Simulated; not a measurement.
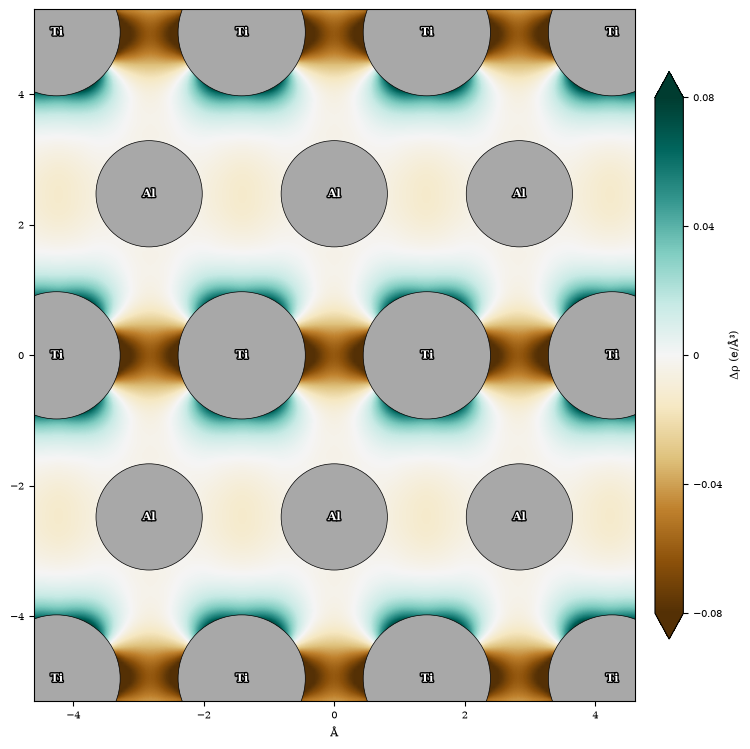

TiAl. Difference of the valence pseudo-densities of two functionals at the same geometry, on the (011̄) plane of the calculation cell: r2SCANH less HF.

Space group P4/mmm.

Both computed with an electronic-structure code (plane waves, PAW), on the same k-point mesh. Grey discs cover the atomic cores.

> Where does the change of functional move the electrons?

Against HF, r2SCANH gives less density around Al (−0.005 e/Å³ on average at 1.0 Å from the nucleus) and a change of −0.061 e/Å³ at the midpoint of Ti–Ti, −0.013 e/Å³ at the midpoint of Al–Al and +0.011 e/Å³ at the midpoint of Ti–Al.

Wall-clock times with 2 atoms in the input: r2SCANh single point, 17 s; HF single point, 28 s. They ran on 2 threads of Arm Neoverse V1. Each time covers all that its run computed. The hosts were shared, and the program was a development build.
